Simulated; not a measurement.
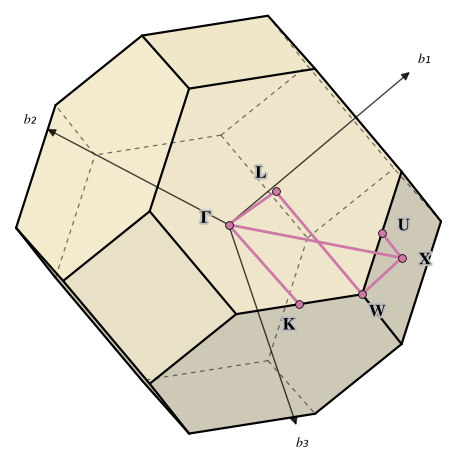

For CaZn₃, the input geometry of an electronic-structure calculation (not necessarily at equilibrium): the first Brillouin zone and its special points. The drawing is computed from the coordinates (standard cell, symmetry found to 0.002 Å).

Space group Fm-3m, No. 225; a = 6.608 Å, b = 6.608 Å, c = 6.608 Å, α = 90.00°, β = 90.00°, γ = 90.00°.

Labels and path follow the convention of Hinuma et al. (2017), as computed by seekpath; the arrows show the directions of the reciprocal primitive vectors b₁, b₂, b₃, in which coordinates are given; lengths include the factor 2π.

### List the special points with their coordinates and distances from Γ.

```json
{"point": "Γ", "k₁": "0", "k₂": "0", "k₃": "0", "length of k (1/Å)": "0.000"}
{"point": "X", "k₁": "1/2", "k₂": "0", "k₃": "1/2", "length of k (1/Å)": "0.951"}
{"point": "L", "k₁": "1/2", "k₂": "1/2", "k₃": "1/2", "length of k (1/Å)": "0.823"}
{"point": "W", "k₁": "1/2", "k₂": "1/4", "k₃": "3/4", "length of k (1/Å)": "1.063"}
{"point": "K", "k₁": "3/8", "k₂": "3/8", "k₃": "3/4", "length of k (1/Å)": "1.009"}
{"point": "U", "k₁": "5/8", "k₂": "1/4", "k₃": "5/8", "length of k (1/Å)": "1.009"}
```

### What is the zone's volume?

(2π)³ over the primitive cell's volume of 72.13 Å³: 3.44 Å⁻³.

Cost: the r2SCAN single point behind this (4 atoms in its input) took 76 s (wall time) on one thread of Arm Neoverse V2. The command was `dft run input.yaml --threads 1 --pin off --max-ram 2560MiB --backend cpu --events-out ev --progress --plain --runs-dir out`. The host was shared, and the program was a development build.
